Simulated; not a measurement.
## Two runs on ZrN

System: ZrN (2 atoms in the cell).
Method of run 1: Kohn-Sham DFT of a periodic cell, PBEsol with D4, built-in PAW, no spin polarisation.

The structure derives from an entry of the Crystallography Open Database. Text and figures count atoms from 1; the logs count them from 0 in places.

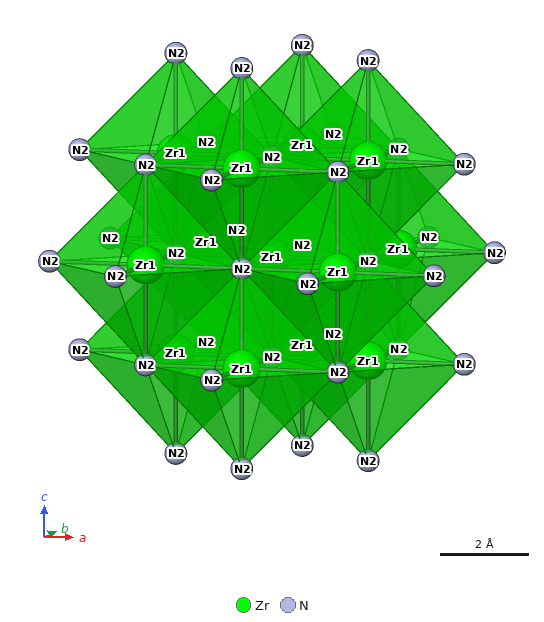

The structure as given in the input (polyhedral view of the cell 4 times as large as that of the calculation, set on its symmetry axes, seen slightly off an axis; polyhedra are completed across the faces of the cell; atoms are numbered from 1 in the order of the input).

**Input, run 1**
```yaml
crystal:
  lattice:
    - [0.0, 2.3, 2.3]
    - [2.3, 0.0, 2.3]
    - [2.3, 2.3, 0.0]
  atoms:
    - { symbol: Zr, position: [0.5, 0.5, 0.5] }
    - { symbol: "N", position: [0.0, 0.0, 0.0] }
hamiltonian:
  xc: pbesol
  pseudopotentials: { kind: paw }
  dispersion: d4
kpoints:
  mp_grid: { grid: [10, 10, 10] }
scf:
  occupations: { method: fermi_dirac, width: 0.05 }
output:
  forces: true
  stress: true
relax:
  f_tol: 0.01
  max_steps: 40
  cell: { stress_tol: 0.05 }
```

Command:
```bash
dft run input.yaml --threads 2 --pin off --max-ram 5632MiB --backend cpu --events-out ev --progress --plain --runs-dir out
```

Hardware: 2 threads of Arm Neoverse V1, 24 GiB of memory available, shared host.

**Output, shortened to warnings, some set-up lines, iterations and results (run 1)**
```
Basis set: ecut = 420 eV, 531 PW (Γ), exchange–correlation on 48×48×48 points (8 copies of the dense FFT grid, shifted against one another)
Symmetry: 48 space group operations
k-points: 47 of 1000
Initial density: superposition of atomic densities (neutral atoms: chi_scale 0, normalization atom), corrected by the library's trained network
[...]
SCF iter   1: F=—  HF=-4511.285789 eV  |F-HF|=—  |Δ(HF+E_count)|=         —  Δρ=1.23e-2  dr2=3.81e-2  ethr=1.77e-3  ⟨swp⟩=5.0  Hψ=2998  notcnv=0
SCF iter   2: F=—  HF=-4511.279603 eV  |F-HF|=—  |Δ(HF+E_count)|=   6.19e-3  Δρ=6.89e-3  dr2=1.34e-2  ethr=2.24e-4  ⟨swp⟩=1.4  Hψ=1021  notcnv=0  defer=6
SCF iter   3: F=—  HF=-4511.276674 eV  |F-HF|=—  |Δ(HF+E_count)|=   2.93e-3  Δρ=6.88e-4  dr2=6.09e-5  ethr=7.88e-5  ⟨swp⟩=2.0  Hψ=914  notcnv=0  defer=6
SCF iter   4: F=—  HF=-4511.276655 eV  |F-HF|=—  |Δ(HF+E_count)|=   1.90e-5  Δρ=9.61e-5  dr2=2.14e-6  ethr=3.58e-7  ⟨swp⟩=2.1  Hψ=944  notcnv=0  defer=6
SCF iter   5: F=-4511.276655 eV  HF=-4511.276655 eV  |F-HF|=1.02e-8  |Δ(HF+E_count)|=   2.82e-7  Δρ=1.21e-5  dr2=2.11e-8  ethr=1.26e-8  ⟨swp⟩=2.6  Hψ=911  notcnv=0  defer=6
[... 47 lines ...]
SCF iter   5: F=-4511.309643 eV  HF=-4511.309643 eV  |F-HF|=0.00e0  |Δ(HF+E_count)|=  9.09e-13  Δρ=3.77e-8  dr2=2.02e-13  ethr=1.00e-12  ⟨swp⟩=1.0  Hψ=611  notcnv=0
SCF iter   6: F=-4511.309643 eV  HF=-4511.309643 eV  |F-HF|=9.09e-13  |Δ(HF+E_count)|=  9.09e-13  Δρ=9.12e-9  dr2=7.44e-15  ethr=1.00e-12  ⟨swp⟩=1.0  Hψ=611  notcnv=0
SCF iter   7: F=-4511.309643 eV  HF=-4511.309643 eV  |F-HF|=1.82e-12  |Δ(HF+E_count)|=    0.00e0  Δρ=1.46e-8  dr2=2.95e-14  ethr=1.00e-12  ⟨swp⟩=2.0  Hψ=1812  notcnv=0
SCF 7 converged in 7 iterations: F = -4511.309643 eV  dr2 = 2.95e-14
relax step   7: F+E_penalty+E_count = -4511.30964298 eV  Δ(F+E_penalty+E_count) = -1.819e-12 eV  max|allowed force component| = 9.565e-30 eV/Å  Δτ_max = 0.0000 Å  P = -0.001 …
basis re-selected at this cell: Δ(F+E_penalty+E_count) = -1.819e-12 eV, ΔP = -0.001 GPa vs the last step (what re-selecting the basis moved, of the pressure what is left beyond the Pulay correction that the steps carried, after the strain that the cell walked since its last selection, with what the …
SCF converged after 7 iterations
Free energy (F): -4511.309643 eV
Harris-Foulkes:  -4511.309643 eV  (|F-HF|=1.82e-12)
Internal energy: -4511.303616 eV  (E = F + TS)
E sigma→0 (E₀):  -4511.306630 eV
Entropy (-TS):   -0.006027 eV (-3.013 meV/atom)
Fermi energy:    18.152574 eV
--- Per-component energies (eV) ---
  E_band       = -17.486603
  E_kinetic    = 468.958755
  E_local      = -604.951606  (includes V_loc(G=0)·N_el)
  E_nonlocal   = 124.983620
  E_hartree    = 181.863267
  E_xc         = -223.062134
  E_vxc        = -270.466921  (∫ρ·V_xc dr)
  E_paw        = -3021.862423  (= ΣΔE_a)
  E_vpaw       = -99.737101  (= ΣTr[D̂ρ^β])
  E_aug_tail   = 0.000115  (compensation charges beyond the density's cutoff)
  E_ewald      = -1437.089860
  E_disp       = -0.337170  (pairwise vdW)
  E_core_change = 0.193819  (= ΣΔE_core)
  E_smearing   = -0.006027  (= −TS)
  E_closure    = -0.000000  (closes the sum)
  Σ components = -4511.309643   (vs F -4511.309643, Δ=0.00e0)
--- Forces (eV/Å), atoms counted from 1 ---
  atom   1  Zr     0.00000000    -0.00000000    -0.00000000
  atom   2  N     -0.00000000     0.00000000     0.00000000
  max |Σ_I F_I| component: 1.66e-29 eV/Å
--- Stress (GPa, compression-positive) ---
       -0.000755      -0.000000      -0.000000
       -0.000000      -0.000755      -0.000000
       -0.000000      -0.000000      -0.000755
  P = ⅓ Tr σ = -0.0008 GPa (-0.008 kbar)
--- Relaxed structure (5 steps of the walk, 5 accepted, 2 SCFs on fresh bases) ---
  F+E_penalty+E_count = -4511.30964298 eV   max|allowed force component| = 9.565e-30 eV/Å   (the final SCF, on the basis selected at the relaxed cell)
  cell:  # Å, volume = 23.3495 Å³
    - [-1.904395297294727e-33, 2.2685529409705874, 2.2685529409705874]
    - [2.2685529409705874, -7.662165694466743e-33, 2.2685529409705874]
    - [2.2685529409705874, 2.2685529409705874, -4.331066227961252e-33]
  atoms:
    - { symbol: Zr, position: [0.5, 0.5, 0.5] }
    - { symbol: N, position: [-1.744501761218019e-35, 8.286383365778257e-36, 1.613664129126064e-35] }
```

Run 2 used a changed input.

**The two runs side by side**

| quantity | run 1 | run 2 |
| --- | --- | --- |
| outcome | converged | converged |
| free energy per atom (eV) | −2255.6548 | −2255.9186 |
| energy per atom, smearing taken to zero (eV) | −2255.6533 | −2255.9171 |
| pressure (GPa) | 0.00 | 0.00 |
| volume per atom (Å³) | 11.67 | 11.54 |
| largest force (eV/Å) | 0.000 | 0.000 |
| SCF iterations | 43 | 50 |
| irreducible k-points | 47 | 47 |
| wall time (shared host) | 5.8 s | 4.9 s |

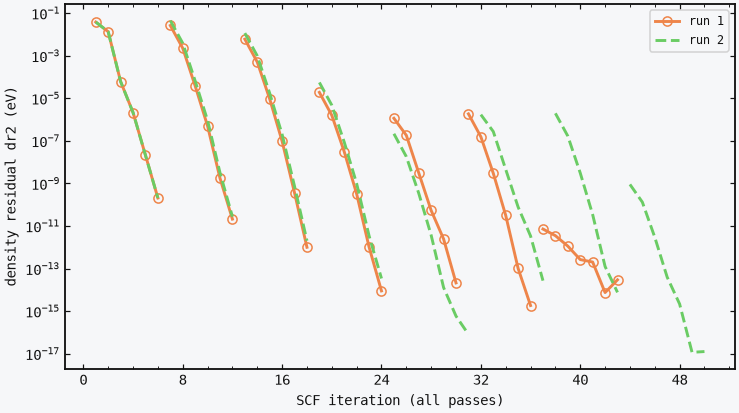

Convergence of the two runs: density residual dr2 against the SCF iteration. A break in a curve parts two SCF passes. Run 1 takes 43 iterations in all, and run 2 takes 50.

Which change of the input explains these differences?

The change (lines with − go, lines with + come):
```diff
-  dispersion: d4
+  dispersion: d3bj
```

The total energies belong to different models, so their difference says nothing on which is more stable or more accurate. The volume per atom goes from 11.67 to 11.54 Å³. The SCF takes 50 iterations over all geometry steps against 43.

**Output, shortened to warnings, some set-up lines, iterations and results (run 2)**
```
Basis set: ecut = 420 eV, 531 PW (Γ), exchange–correlation on 48×48×48 points (8 copies of the dense FFT grid, shifted against one another)
Symmetry: 48 space group operations
k-points: 47 of 1000
Initial density: superposition of atomic densities (neutral atoms: chi_scale 0, normalization atom), corrected by the library's trained network
[...]
SCF iter   1: F=—  HF=-4511.790995 eV  |F-HF|=—  |Δ(HF+E_count)|=         —  Δρ=1.23e-2  dr2=3.81e-2  ethr=1.77e-3  ⟨swp⟩=5.0  Hψ=2998  notcnv=0
SCF iter   2: F=—  HF=-4511.784809 eV  |F-HF|=—  |Δ(HF+E_count)|=   6.19e-3  Δρ=6.89e-3  dr2=1.34e-2  ethr=2.24e-4  ⟨swp⟩=1.4  Hψ=1021  notcnv=0  defer=6
SCF iter   3: F=—  HF=-4511.781880 eV  |F-HF|=—  |Δ(HF+E_count)|=   2.93e-3  Δρ=6.88e-4  dr2=6.09e-5  ethr=7.88e-5  ⟨swp⟩=2.0  Hψ=914  notcnv=0  defer=6
SCF iter   4: F=—  HF=-4511.781861 eV  |F-HF|=—  |Δ(HF+E_count)|=   1.90e-5  Δρ=9.61e-5  dr2=2.14e-6  ethr=3.58e-7  ⟨swp⟩=2.1  Hψ=944  notcnv=0  defer=6
SCF iter   5: F=-4511.781861 eV  HF=-4511.781861 eV  |F-HF|=1.02e-8  |Δ(HF+E_count)|=   2.82e-7  Δρ=1.21e-5  dr2=2.11e-8  ethr=1.26e-8  ⟨swp⟩=2.6  Hψ=911  notcnv=0  defer=6
[... 56 lines ...]
SCF iter   5: F=-4511.837134 eV  HF=-4511.837134 eV  |F-HF|=0.00e0  |Δ(HF+E_count)|=  9.09e-13  Δρ=3.60e-9  dr2=2.16e-15  ethr=1.00e-12  ⟨swp⟩=1.0  Hψ=611  notcnv=0
SCF iter   6: F=-4511.837134 eV  HF=-4511.837134 eV  |F-HF|=9.09e-13  |Δ(HF+E_count)|=  9.09e-13  Δρ=4.37e-10  dr2=1.16e-17  ethr=1.00e-12  ⟨swp⟩=1.0  Hψ=611  notcnv=0
SCF iter   7: F=-4511.837134 eV  HF=-4511.837134 eV  |F-HF|=0.00e0  |Δ(HF+E_count)|=  9.09e-13  Δρ=2.39e-10  dr2=1.26e-17  ethr=1.00e-12  ⟨swp⟩=1.9  Hψ=1549  notcnv=0
SCF 8 converged in 7 iterations: F = -4511.837134 eV  dr2 = 1.26e-17
relax step   8: F+E_penalty+E_count = -4511.83713406 eV  Δ(F+E_penalty+E_count) = +5.447e-5 eV  max|allowed force component| = 1.131e-29 eV/Å  Δτ_max = 0.0000 Å  P = -0.002 …
basis re-selected at this cell: Δ(F+E_penalty+E_count) = +5.447e-5 eV, ΔP = -0.002 GPa vs the last step (what re-selecting the basis moved, of the pressure what is left beyond the Pulay correction that the steps carried, after the strain that the cell walked since its last selection, with what the …
SCF converged after 7 iterations
Free energy (F): -4511.837134 eV
Harris-Foulkes:  -4511.837134 eV  (|F-HF|=0.00e0)
Internal energy: -4511.831180 eV  (E = F + TS)
E sigma→0 (E₀):  -4511.834157 eV
Entropy (-TS):   -0.005954 eV (-2.977 meV/atom)
Fermi energy:    18.380677 eV
--- Per-component energies (eV) ---
  E_band       = -13.665474
  E_kinetic    = 469.877797
  E_local      = -598.129808  (includes V_loc(G=0)·N_el)
  E_nonlocal   = 125.029071
  E_hartree    = 180.102357
  E_xc         = -223.339531
  E_vxc        = -270.834290  (∫ρ·V_xc dr)
  E_paw        = -3021.929881  (= ΣΔE_a)
  E_vpaw       = -99.813072  (= ΣTr[D̂ρ^β])
  E_aug_tail   = 0.000115  (compensation charges beyond the density's cutoff)
  E_ewald      = -1442.762846
  E_disp       = -0.872272  (pairwise vdW)
  E_core_change = 0.193819  (= ΣΔE_core)
  E_smearing   = -0.005954  (= −TS)
  E_closure    = 0.000000  (closes the sum)
  Σ components = -4511.837134   (vs F -4511.837134, Δ=0.00e0)
--- Forces (eV/Å), atoms counted from 1 ---
  atom   1  Zr     0.00000000     0.00000000    -0.00000000
  atom   2  N     -0.00000000     0.00000000     0.00000000
  max |Σ_I F_I| component: 2.16e-29 eV/Å
--- Stress (GPa, compression-positive) ---
       -0.001537      -0.000000      -0.000000
       -0.000000      -0.001537      -0.000000
       -0.000000      -0.000000      -0.001537
  P = ⅓ Tr σ = -0.0015 GPa (-0.015 kbar)
--- Relaxed structure (6 steps of the walk, 6 accepted, 2 SCFs on fresh bases) ---
  F+E_penalty+E_count = -4511.83713406 eV   max|allowed force component| = 1.131e-29 eV/Å   (the final SCF, on the basis selected at the relaxed cell)
  cell:  # Å, volume = 23.0751 Å³
    - [2.8279314782570526e-33, 2.259632923488687, 2.259632923488687]
    - [2.259632923488687, -2.1655331139806255e-33, 2.259632923488687]
    - [2.259632923488687, 2.259632923488687, -5.910631558158885e-33]
  atoms:
    - { symbol: Zr, position: [0.5, 0.5, 0.5] }
    - { symbol: N, position: [-1.8317268492777688e-35, 2.2242397455522816e-35, 3.358165890345293e-35] }
```

For both runs: The cell holds an odd number of electrons but the run has no spin polarisation.
